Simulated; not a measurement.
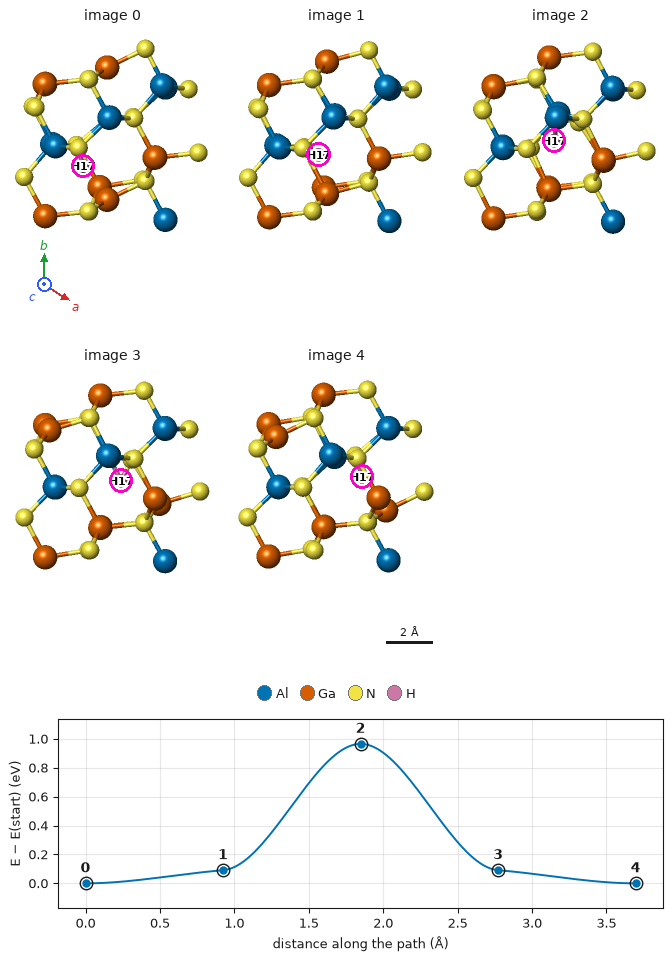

A nudged-elastic-band calculation for a defect cell of composition Al$_{4}$Ga$_{4}$HN$_{8}$ (cell charge +1) (17 atoms in the cell). Images are numbered from 0 (start) to 4 (end). A ball-and-stick model of the atoms within 4.6 Å of the middle of the path, seen along the c axis. The moving atom is ringed, with any periodic copies. Bonds to atoms that aren't drawn are left out.

Theory: DFT PBE, scalar-relativistic, plane waves, PAW. Settings: plane-wave cutoff 420 eV; k-point mesh 2 × 2 × 2; Gaussian smearing 0.02 eV; 3 movable images; climbing image.

> Read off the barrier and say what moves.

The barrier is about 0.97 eV in both directions, with image 2 at the top; the ends have the same energy. The H atom travels furthest, 3.17 Å from end to end, along [1 1 0], on a path that bends up to 0.52 Å away from the straight line. At the highest image its nearest neighbour (N) is 1.44 Å away, against 1.02 Å at the start, and the surrounding atoms stand up to 0.28 Å off the mean of their end positions. Breaking: H–N (1.02 → 3.32 Å). Forming: H–N (3.32 → 1.02 Å). The band converged in 10 iterations. The largest component of the band force went from 3 to 0.027 eV/Å. The climbing image converged on the top of the path. Its curvatures weren't checked.

Limits of the set-up: the periodic images lie only 6.0 Å apart, so the values are limited by the cell's size; the cell is charged, on a uniform background, and energies carry no finite-size correction.

Cost: 69 s on 4 threads of Arm Neoverse V1, with other jobs on the host, peak memory 0.85 GiB.
